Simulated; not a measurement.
# What a change does: single-point calculation on TaN

System: TaN (Fm-3m, 2 atoms in the cell).
Method of run 1: DFT, PBE, plane waves, PAW, no spin polarisation.

The structure derives from an entry of the Crystallography Open Database. Text and figures count atoms from 1; the logs count them from 0 in places.

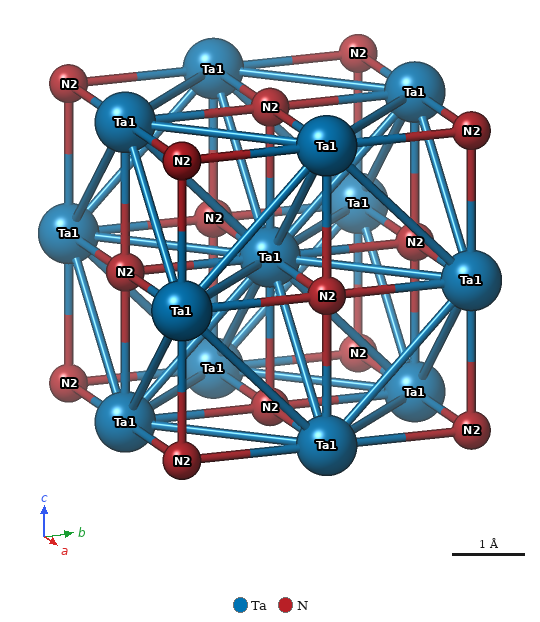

The structure as given in the input (ball-and-stick view of the cell 4 times as large as that of the calculation, set on its symmetry axes, seen slightly off an axis; atoms are numbered from 1 in the order of the input). Near neighbours in the crystal (not all of them lie inside the picture): Ta has 6 N at 2.18 Å and 12 Ta at 3.08 Å; N has 6 Ta at 2.18 Å.

### The input, run 1
```yaml
crystal:
  lattice:
    - [0.0, 2.179, 2.179]
    - [2.179, 0.0, 2.179]
    - [2.179, 2.179, 0.0]
  atoms:
    - { symbol: Ta, position: [0.5, 0.5, 0.5] }
    - { symbol: "N", position: [0.0, 0.0, 0.0] }
basis:
  ecutwfc: 420
  precision: f64
kpoints:
  mp_grid: { grid: [18, 18, 18] }
hamiltonian:
  xc: pbe
scf:
  occupations: { method: gaussian, width: 0.15 }
  eigensolver: { kind: davidson }
output:
  forces: true
  eigenvalues: true
  stress: true
```

Command:
```bash
dft run input.yaml --threads 1 --pin off --max-ram 2560MiB --backend cpu --events-out ev --progress --plain --runs-dir out
```

Hardware: 1 thread of Intel Xeon (Sapphire Rapids), 192 GiB of memory available, shared host.

### Output, shortened to warnings, some set-up lines, iterations and results (run 1)
```
Basis set: ecut = 420 eV, 411 PW (Γ), exchange–correlation on 48×48×48 points (8 copies of the dense FFT grid, shifted against one another)
Symmetry: 48 space group operations
k-points: 195 of 5832
Initial density: superposition of atomic densities (neutral atoms: chi_scale 0, normalization atom), corrected by the library's trained network
[...]
SCF iter   1: F=—  HF=-10317.885504 eV  |F-HF|=—  |Δ(HF+E_count)|=         —  Δρ=2.12e-3  dr2=7.38e-4  ethr=1.77e-3  ⟨swp⟩=6.8  Hψ=23993  notcnv=0
SCF iter   2: F=—  HF=-10317.885801 eV  |F-HF|=—  |Δ(HF+E_count)|=   2.97e-4  Δρ=1.38e-3  dr2=3.72e-4  ethr=4.10e-6  ⟨swp⟩=3.0  Hψ=5978  notcnv=0  defer=1
SCF iter   3: F=—  HF=-10317.885837 eV  |F-HF|=—  |Δ(HF+E_count)|=   3.62e-5  Δρ=1.62e-4  dr2=2.98e-6  ethr=1.78e-8  ⟨swp⟩=3.1  Hψ=11022  notcnv=0
SCF iter   4: F=-10317.885837 eV  HF=-10317.885837 eV  |F-HF|=2.24e-9  |Δ(HF+E_count)|=   3.77e-7  Δρ=1.44e-5  dr2=1.39e-8  ethr=1.66e-8  ⟨swp⟩=2.6  Hψ=5256  notcnv=0
SCF iter   5: F=-10317.885837 eV  HF=-10317.885837 eV  |F-HF|=5.28e-10  |Δ(HF+E_count)|=   7.10e-9  Δρ=3.15e-6  dr2=3.19e-10  ethr=7.71e-11  ⟨swp⟩=3.0  Hψ=6744  notcnv=0
SCF iter   6: F=-10317.885837 eV  HF=-10317.885837 eV  |F-HF|=1.82e-12  |Δ(HF+E_count)|=  5.68e-10  Δρ=2.63e-7  dr2=6.62e-12  ethr=1.77e-12  ⟨swp⟩=2.8  Hψ=5383  notcnv=0
SCF 1 converged in 6 iterations: F = -10317.885837 eV  dr2 = 6.62e-12
  Residual-converged pass: ⟨swp⟩=1.2  Hψ=3357  notcnv=0  max |occ|·‖R‖ = 6.7e-6 eV (tolerance 6.7e-6 eV)  dr2=6.64e-12  dr2_onsite=3.71e-13  max |Δocc| = 9.6e-13
SCF converged after 6 iterations
Free energy (F): -10317.885837 eV
Harris-Foulkes:  -10317.885837 eV  (|F-HF|=1.82e-12)
Internal energy: -10317.876373 eV  (E = F + TS)
E sigma→0 (E₀):  -10317.881105 eV
Entropy (-TS):   -0.009464 eV (-4.732 meV/atom)
Fermi energy:    22.366977 eV
--- Per-component energies (eV) ---
  E_band       = -33.635157
  E_kinetic    = 503.543727
  E_local      = -564.699494  (includes V_loc(G=0)·N_el)
  E_nonlocal   = 60.441993
  E_hartree    = 191.954583
  E_xc         = -280.879370
  E_vxc        = -283.650987  (∫ρ·V_xc dr)
  E_paw        = -8524.717509  (= ΣΔE_a)
  E_vpaw       = -133.179869  (= ΣTr[D̂ρ^β])
  E_aug_tail   = 0.000245  (compensation charges beyond the density's cutoff)
  E_ewald      = -1703.520548
  E_smearing   = -0.009464  (= −TS)
  E_closure    = 0.000000  (closes the sum)
  Σ components = -10317.885837   (vs F -10317.885837, Δ=0.00e0)
--- Forces (eV/Å), atoms counted from 1 ---
  atom   1  Ta     0.00000000     0.00000000     0.00000000
  atom   2  N     -0.00000000     0.00000000     0.00000000
  max |Σ_I F_I| component: 3.12e-29 eV/Å
--- Stress (GPa, compression-positive) ---
       14.562566      -0.000000       0.000000
       -0.000000      14.562566      -0.000000
        0.000000      -0.000000      14.562566
  P = ⅓ Tr σ = 14.5626 GPa (145.626 kbar)
```

The input of run 2 differs as follows (lines with − go, lines with + come):
```diff
-  precision: f64
-  mp_grid: { grid: [18, 18, 18] }
+  mp_grid: { grid: [20, 20, 20] }
-  eigensolver: { kind: davidson }
```

How does run 2 compare with run 1?

The free energy of run 2 is 0.6 meV per atom lower, which measures how much it depends on this numerical setting. The number of SCF iterations is the same. The irreducible k-points go from 195 to 256.

### Output, shortened to warnings, some set-up lines, iterations and results (run 2)
```
Basis set: ecut = 420 eV, 411 PW (Γ), exchange–correlation on 48×48×48 points (8 copies of the dense FFT grid, shifted against one another)
Symmetry: 48 space group operations
k-points: 256 of 8000
Initial density: superposition of atomic densities (neutral atoms: chi_scale 0, normalization atom), corrected by the library's trained network
[...]
SCF iter   1: F=—  HF=-10317.887301 eV  |F-HF|=—  |Δ(HF+E_count)|=         —  Δρ=2.08e-3  dr2=7.17e-4  ethr=1.77e-3  ⟨swp⟩=5.3  Hψ=38820  notcnv=0  defer=76
SCF iter   2: F=—  HF=-10317.886957 eV  |F-HF|=—  |Δ(HF+E_count)|=   3.44e-4  Δρ=1.30e-3  dr2=3.17e-4  ethr=3.98e-6  ⟨swp⟩=2.1  Hψ=7165  notcnv=0  defer=76
SCF iter   3: F=—  HF=-10317.887013 eV  |F-HF|=—  |Δ(HF+E_count)|=   5.54e-5  Δρ=3.13e-4  dr2=1.24e-5  ethr=1.76e-6  ⟨swp⟩=2.2  Hψ=4958  notcnv=0  defer=76
SCF iter   4: F=—  HF=-10317.887008 eV  |F-HF|=—  |Δ(HF+E_count)|=   5.12e-6  Δρ=1.17e-4  dr2=1.54e-6  ethr=6.87e-8  ⟨swp⟩=1.4  Hψ=4403  notcnv=0  defer=76
SCF iter   5: F=-10317.887008 eV  HF=-10317.887008 eV  |F-HF|=2.14e-8  |Δ(HF+E_count)|=   2.69e-7  Δρ=1.25e-5  dr2=2.83e-8  ethr=8.53e-9  ⟨swp⟩=2.3  Hψ=5015  notcnv=0  …
SCF iter   6: F=-10317.887008 eV  HF=-10317.887008 eV  |F-HF|=1.30e-9  |Δ(HF+E_count)|=   7.88e-9  Δρ=4.93e-6  dr2=2.21e-9  ethr=1.57e-10  ⟨swp⟩=5.4  Hψ=18200  notcnv=0
SCF 1 converged in 6 iterations: F = -10317.887008 eV  dr2 = 2.21e-9
SCF converged after 6 iterations
Free energy (F): -10317.887008 eV
Harris-Foulkes:  -10317.887008 eV  (|F-HF|=1.30e-9)
Internal energy: -10317.879095 eV  (E = F + TS)
E sigma→0 (E₀):  -10317.883051 eV
Entropy (-TS):   -0.007913 eV (-3.956 meV/atom)
Fermi energy:    22.347247 eV
--- Per-component energies (eV) ---
  E_band       = -33.652393
  E_kinetic    = 503.532247
  E_local      = -564.676394  (includes V_loc(G=0)·N_el)
  E_nonlocal   = 60.439814
  E_hartree    = 191.939461
  E_xc         = -280.878835
  E_vxc        = -283.650353  (∫ρ·V_xc dr)
  E_paw        = -8524.715086  (= ΣΔE_a)
  E_vpaw       = -133.176877  (= ΣTr[D̂ρ^β])
  E_aug_tail   = 0.000245  (compensation charges beyond the density's cutoff)
  E_ewald      = -1703.520548
  E_smearing   = -0.007913  (= −TS)
  E_closure    = 0.000000  (closes the sum)
  Σ components = -10317.887008   (vs F -10317.887008, Δ=0.00e0)
--- Forces (eV/Å), atoms counted from 1 ---
  atom   1  Ta     0.00000000    -0.00000000    -0.00000000
  atom   2  N     -0.00000000     0.00000000     0.00000000
  max |Σ_I F_I| component: 3.83e-29 eV/Å
--- Stress (GPa, compression-positive) ---
       14.542416       0.000000       0.000000
       -0.000000      14.542416      -0.000000
       -0.000000       0.000000      14.542416
  P = ⅓ Tr σ = 14.5424 GPa (145.424 kbar)
```

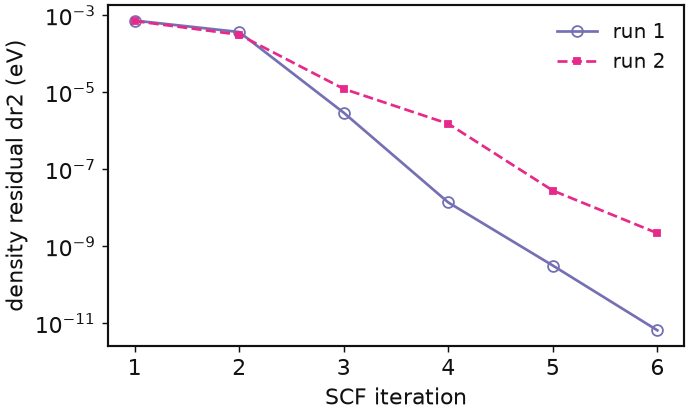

Convergence of the two runs: density residual dr2 against the SCF iteration. Run 1 takes 6 iterations in all, and run 2 takes 6.

### The two runs side by side

| quantity | run 1 | run 2 |
| --- | --- | --- |
| outcome | converged | converged |
| free energy per atom (eV) | −5158.9429 | −5158.9435 |
| energy per atom, smearing taken to zero (eV) | −5158.9406 | −5158.9415 |
| gap on the mesh (eV) | 0.00 | 0.00 |
| pressure (GPa) | 14.56 | 14.54 |
| largest force (eV/Å) | 0.000 | 0.000 |
| SCF iterations | 6 | 6 |
| irreducible k-points | 195 | 256 |
| plane waves at Γ | 411 | 411 |
| wall time (shared host) | 5.2 s | 5.5 s |

For both runs: Spin–orbit coupling is left out, which matters for Ta. For run 1: The cell is under a pressure of 14.6 GPa at this level, so it is not at its volume of zero pressure. For run 2: The cell is under a pressure of 14.5 GPa at this level, so it is not at its volume of zero pressure.
